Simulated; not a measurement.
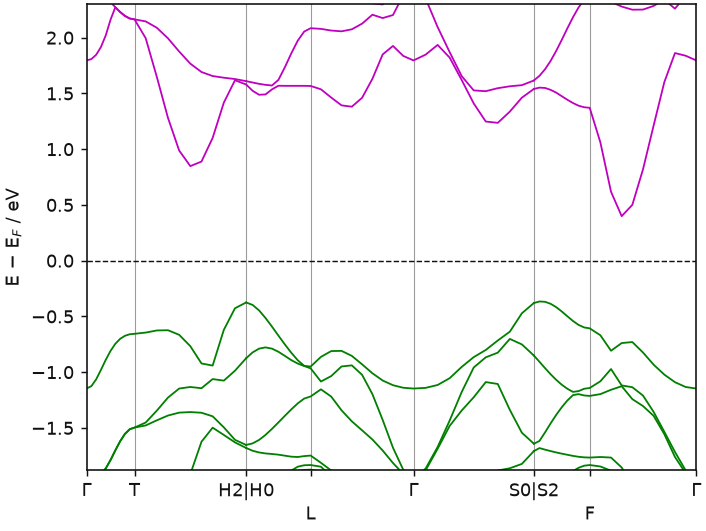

Band structure. Energies are counted from the Fermi level.

### Which of these calculations gave it?
A. CuRhO2, space group R-3m, 4 atoms in the primitive cell, relaxed with r2SCAN (a = 3.085 Å, c = 17.023 Å (hexagonal axes)); PBE
B. wurtzite AlN, space group P6_3mc, 4 atoms in the cell (a = 3.113 Å, c = 4.981 Å (hexagonal axes)); PBE
C. B, space group R-3m, 12 atoms in the primitive cell, relaxed with r2SCAN (a = 4.899 Å, c = 12.514 Å (hexagonal axes)); PBE

A. A semiconductor. The gap along this path is 0.77 eV and indirect, from the valence-band top between S2 and F to the conduction-band bottom between F and Γ; the smallest direct gap is 1.14 eV, between F and Γ. The top valence band spans 0.8 eV and the lowest conduction band 1.9 eV. The direct gaps are 2.94 eV at Γ, 2.52 eV at L and 1.98 eV at F. A rhombohedral lattice: the path Γ–T–H2|H0–L–Γ–S0|S2–F–Γ runs through the special points of its Brillouin zone.

PBE, built-in PAW set, no spin polarisation, no spin-orbit coupling, 10×10×10 k mesh, 420 eV cutoff, Fermi-Dirac smearing of 0.02 eV.

LDA, GGA and most meta-GGA functionals understate gaps. The cell is at 5 GPa in this functional. The cell comes from a database of computed structures, and whether it is the stable form of this composition wasn't checked. In reduced coordinates of the cell that was run, L is (0.5, 0, 0) and F is (0.5, 0.5, 0).

Cost: 3 timed runs behind this (PBE band structure; inputs of 4 to 12 atoms) took 4.1 to 20 s of wall time each, on 2 threads of AMD EPYC 7R13 (Zen 3) or Intel Xeon at 2.5 GHz (Skylake/Cascade Lake), plus one NVIDIA H100 GPU for one of the runs. The hosts were shared with other jobs. The program was a development build.
